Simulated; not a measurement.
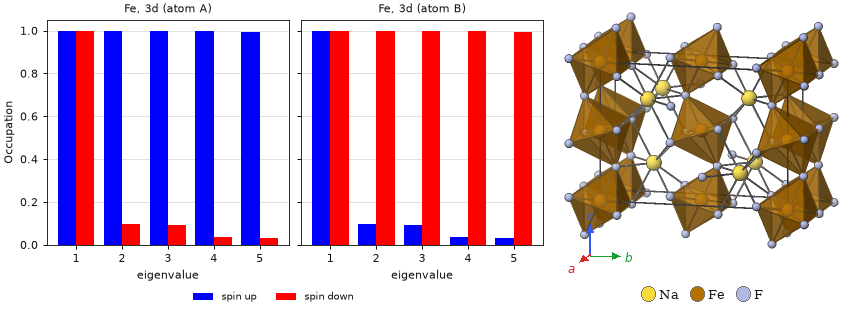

Eigenvalues of the local occupation matrix of the d shell, one panel for each unlike atom (Löwdin-orthogonalised atomic projectors). The structure is drawn too. System: NaFeF₃, space group Cmcm (No. 63), 10 atoms in the cell, NaFeF3 type. Level of theory: DFT r2SCAN, scalar-relativistic, plane waves, PAW, spin-polarised, 6×6×3 k mesh, 500 eV cutoff, Gaussian smearing of 0.05 eV.

Counting eigenvalues over 0.6 as filled, Fe (atom A) has 6 filled d states (d⁶), 5 up and 1 down, high spin; the eigenvalues sum to 6.2; Fe (atom B) has 6 filled d states (d⁶), 1 up and 5 down, high spin; the eigenvalues sum to 6.2. The small eigenvalues come from mixing with neighbours' orbitals.

Start of the run: random orbitals: harmonics, high filling. Such runs often end in metastable states, so this need not be the lowest one.

Timing: the run behind this (10 atoms in its input) needed 29 s of wall time on 8 threads of Arm Neoverse V2, with a peak memory of 1.5 GiB. The host was shared, and the program was a development build.
